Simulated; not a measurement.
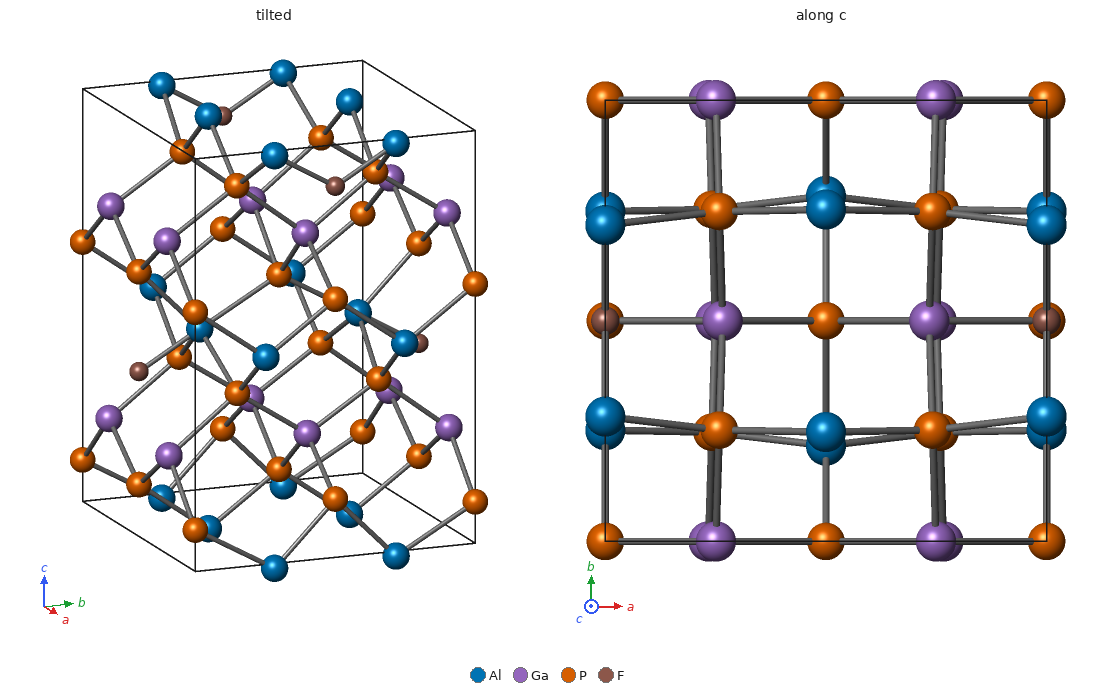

A ball-and-stick rendering, viewed slightly off an axis and along the c axis. The lines enclose the conventional unit cell; boundary atoms appear with their images.

The box has a = 7.79 Å, b = 7.79 Å, c = 11.00 Å, α = 90.00°, β = 90.00°, γ = 90.00°.

The composition is Al$_{4}$Ga$_{4}$P$_{8}$F.

Which Bravais lattice does it have?

Body-centred orthorhombic.

What lies around F?

Two Al in a bent arrangement at about 2.0 Å.

Is the bonded network molecular, chain-like, layered or three-dimensional?

The bonds build a three-dimensional framework.

The initial geometry was a structure listed in the Materials Project, repeated into a supercell with a point defect put in. Later steps of the study changed the cell or its atoms. The atoms were relaxed in a fixed cell with the program, DFT PBE, scalar-relativistic, plane waves, PAW.

Timing: the PBE relaxation behind this (17 atoms in its input) took 2.2 min of wall time on 4 threads of Arm Neoverse V1, with a peak memory of 1 GiB. The host was shared with other jobs. The program was a development build.
